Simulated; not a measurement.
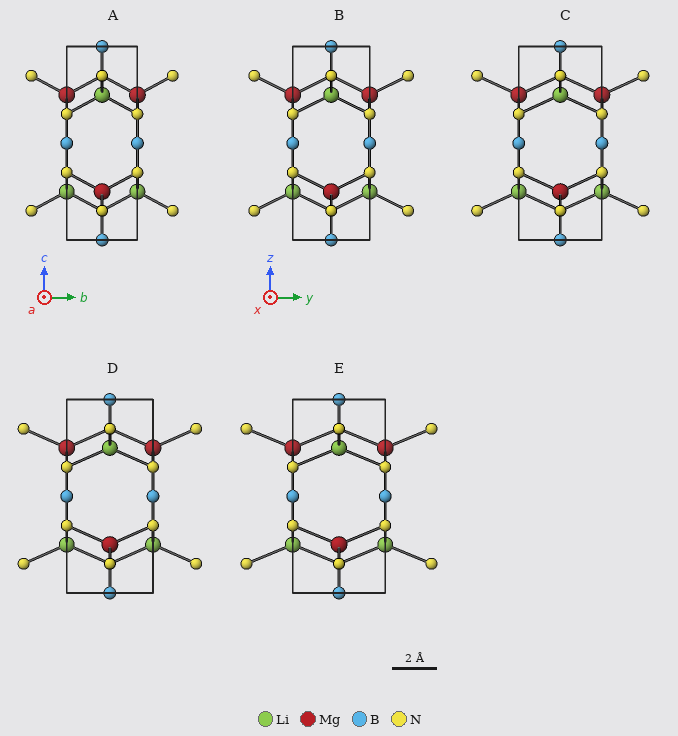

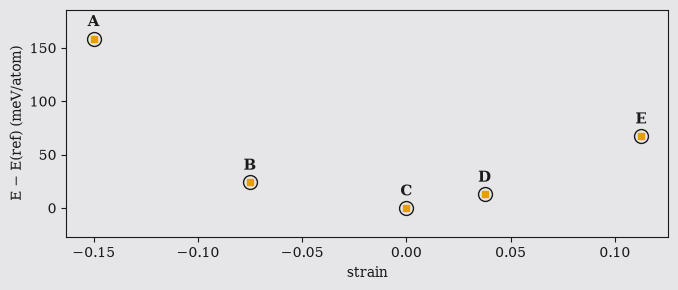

A scan of crystalline LiMgBN2 (I-4m2): the cell is strained along y alone, with the atoms kept at their fractional coordinates. x, y and z are the Cartesian axes of the input. The lettered frames are marked on the plot. A ball-and-stick model of the conventional cell (2 times the calculation's cell), seen along the a axis. Lengths and directions refer to the drawn axes.

All numbers below come from an electronic-structure code, DFT PBEsol, scalar-relativistic, plane waves, PAW. (plane-wave cutoff 420 eV; k-point mesh 10 × 10 × 10; occupations gaussian; smearing width 0.05 eV; no spin polarisation). Energies (free energies at the smearing named) are counted from the cell as listed in its source, which wasn't relaxed.

Question: Describe the profile.

Answer: Of the computed points the lowest is at the strain 0.00, 0.0 meV/atom. The unrelaxed reference is under a pressure of −1.8 GPa, which tilts the curve. The distortion takes the space group from I-4m2 to Imm2. At the strain −0.15 the cell of the drawing goes b 3.819 → 3.246 Å.

Timing: 5 of the runs behind this (PBEsol single point; inputs of 5 atoms) took 14 to 29 s of wall time each (median 25 s), on one thread (processor not recorded). Launch command: `dft run input.yaml --threads 1 --pin off --max-ram 1228MiB --backend cpu --events-out ev --progress --plain --runs-dir out`. The program was a development build.
